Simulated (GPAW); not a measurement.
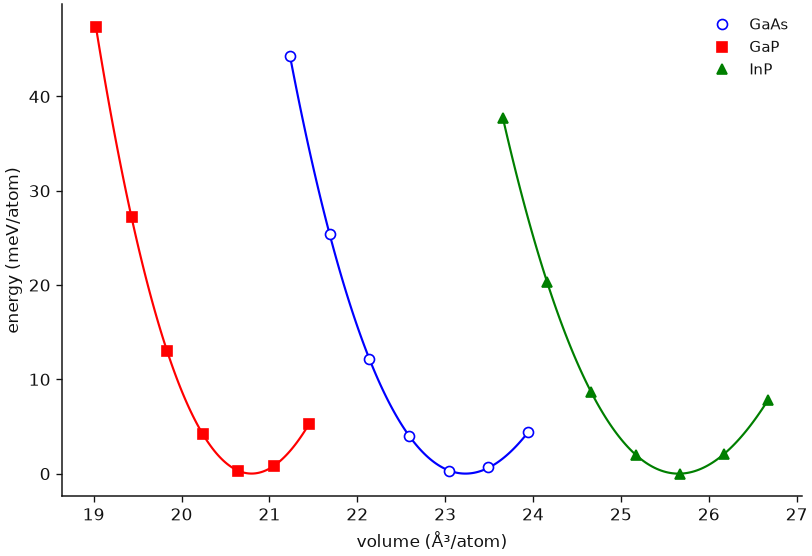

Plotted: energy against volume, with one curve for each compound, for GaAs, GaP and InP (all in space group F-43m (No. 216)).

Computed with GPAW 26.7.0: PAW DFT in plane waves, on a grid or in atomic orbitals, no spin polarisation; energies at scaled volumes of the given cell, shape and fractions fixed, counted from the fit's minimum, third-order Birch-Murnaghan fit. Level: C09-vdW.

occupations Fermi–Dirac; smearing width 0.05 eV; potentials GPAW PAW data sets (gpaw data 1.2.1); wave cutoff 600 eV.

Settings that differ: GaAs: k mesh 8×8×8; GaP: k mesh 8×8×8; InP: k mesh 6×6×6.

**Order the curves by fitted equilibrium volume, smallest first.**

GaP 20.797, GaAs 23.231, InP 25.657 Å³/atom.

**Order the curves by fitted bulk modulus, smallest first.**

InP 66.7, GaAs 68.5, GaP 86.4 GPa.

Timing: 3 timed runs behind this (C09-vdW equation of state; inputs of 2 atoms) took 50 to 87 s of wall time each, on one thread of various AMD EPYC, Arm Neoverse and Intel Xeon processors. The hosts were shared, so the times are rough.
